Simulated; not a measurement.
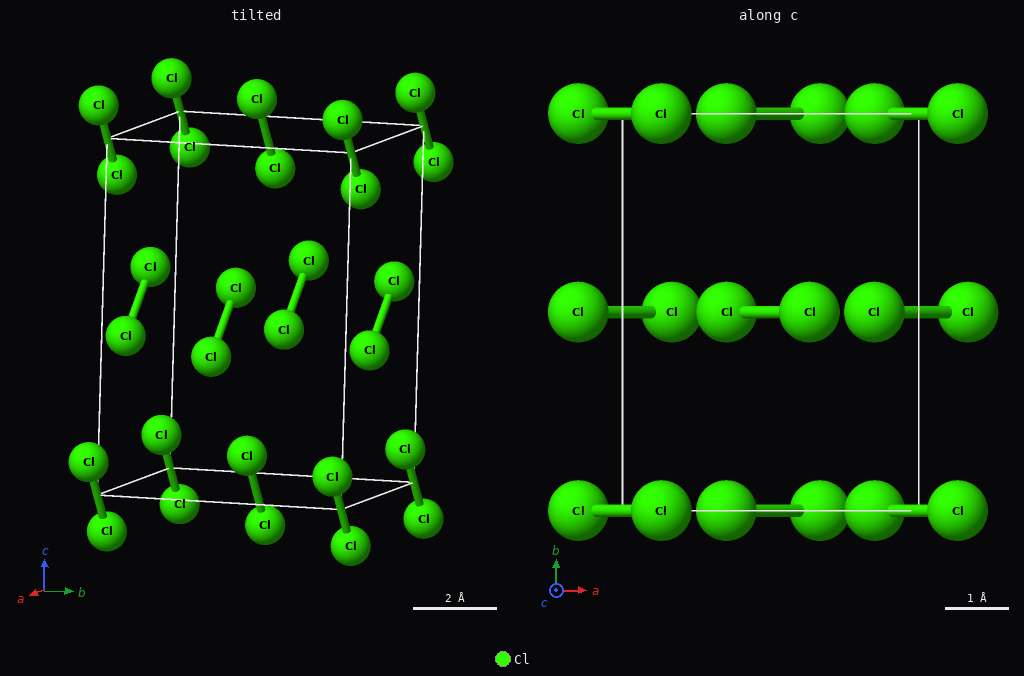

Drawn in the ball-and-stick manner and seen slightly off an axis and along the c axis. The edges of the conventional unit cell are marked. Finite groups of bonded atoms are drawn whole.

The cell is given by a = 4.749 Å, b = 6.347 Å, c = 8.653 Å, α = 90.00°, β = 94.35°, γ = 90.00°.

The bonds drawn are Cl–Cl up to 2.37 Å (cut-off distances).

**How many atoms belong to the cell?**

8 (chlorine), counting shared atoms by their share.

**How many neighbours does Cl have, and of what kind?**

Each Cl has one Cl at about 2.2 Å.

**Describe the bonded network.**

The bonds build separate Cl2 groups.

It goes back to a measured structure from the Crystallography Open Database. The cell was then strained or its atoms displaced on purpose. The program was used for an electronic-structure calculation on it.

At this level of theory the cell isn't at rest (force components up to 1.7 eV/Å), so its distances can differ from those at equilibrium, the more so the softer the solid.

Run time: the PBE single point behind this (4 atoms in its input) needed 13 s of wall time on one thread (processor not recorded). Launch command: `dft run input.yaml --threads 1 --pin off --max-ram 1331MiB --backend cpu --events-out ev --progress --plain --runs-dir out`. The program was a development build.
